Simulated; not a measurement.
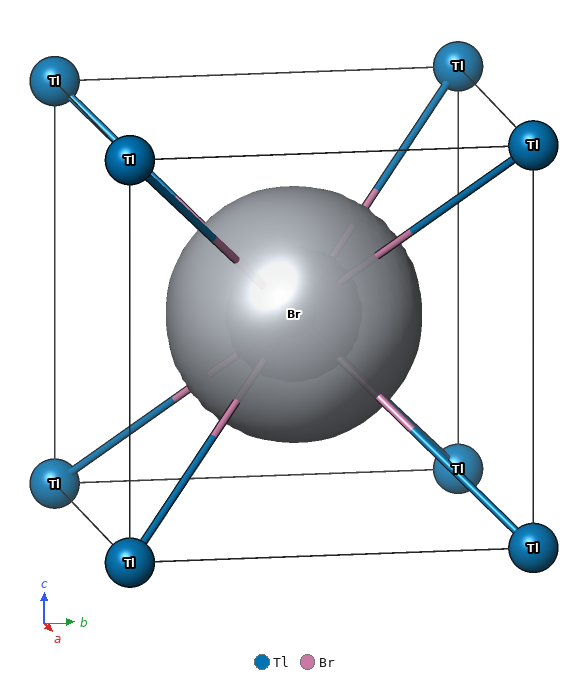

TlBr. Isosurface of the ELF at 0.75 (grey), seen slightly off an axis. Core shells and regions of very low density are left out. Sticks mark near contacts.

Space group Pm-3m; changed on purpose from its base cell (volume × 0.98, shape and atoms relaxed).

Computed with DFT PBE+D3(BJ), scalar-relativistic, plane waves, PAW.

In a PAW calculation such maps are meaningful between the atoms, not at the nuclei.

**What do the ELF domains correspond to?**

At this value the surface marks out one region wrapped around Br (its valence shell), counted in one cell of 2 atoms. Regions shared between cells count once. Along the contacts the grid gives the following. Tl–Br (3.42 Å): the ELF is about 0.10 at the midpoint (no shared electron pair shows on this line).

**Does the calculation give a band gap?**

It is gapped, with a Kohn–Sham gap of 1.8 eV on the k-point mesh (the band edges may lie off the mesh, which would make the gap smaller).

Time and hardware: the PBE+D3(BJ) single point behind this (2 atoms in its input) took 9.4 s on one thread of Arm Neoverse N1. The command was `dft run input.yaml --threads 1 --pin off --max-ram 1228MiB --backend cpu --events-out ev --progress --plain --runs-dir out`. The host was shared, and the program was a development build.
